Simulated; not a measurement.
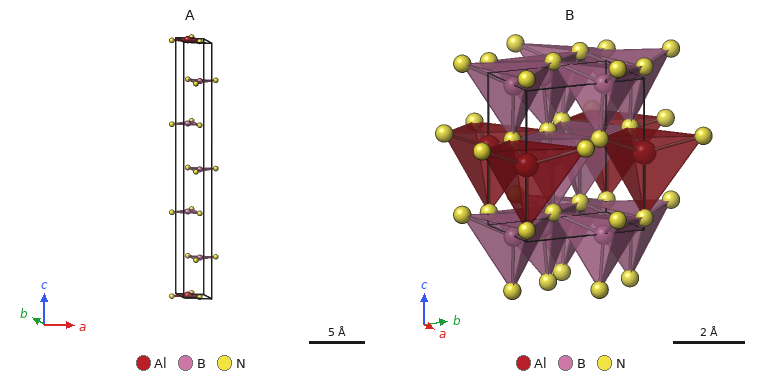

Two structures of AlB₅N₆, each relaxed to rest (conventional cells in solid outline, small ones repeated, not to one scale). Method: DFT PBE, scalar-relativistic, plane waves, PAW, without spin polarisation.

**Name structures A and B.**

A: 12 atoms a cell on a primitive hexagonal lattice, P-6m2. B: 12 atoms a cell on a primitive hexagonal lattice, P31m.

**Which of the two does the method prefer?**

B is lower, by 338 meV/atom at this level of theory (energies at zero smearing). Volumes: A 12.1, B 6.6 Å³/atom.

One or both may be structure types tried for this composition rather than known phases.

Of two timed runs behind this (PBE cell relaxation), the shorter took 48 s of wall time and the longer 4.4 min, on 1 to 2 threads of Intel Xeon Platinum 8259CL (Skylake/Cascade Lake) or Intel Xeon at 2.5 GHz (Skylake/Cascade Lake). Shared hosts; development build.
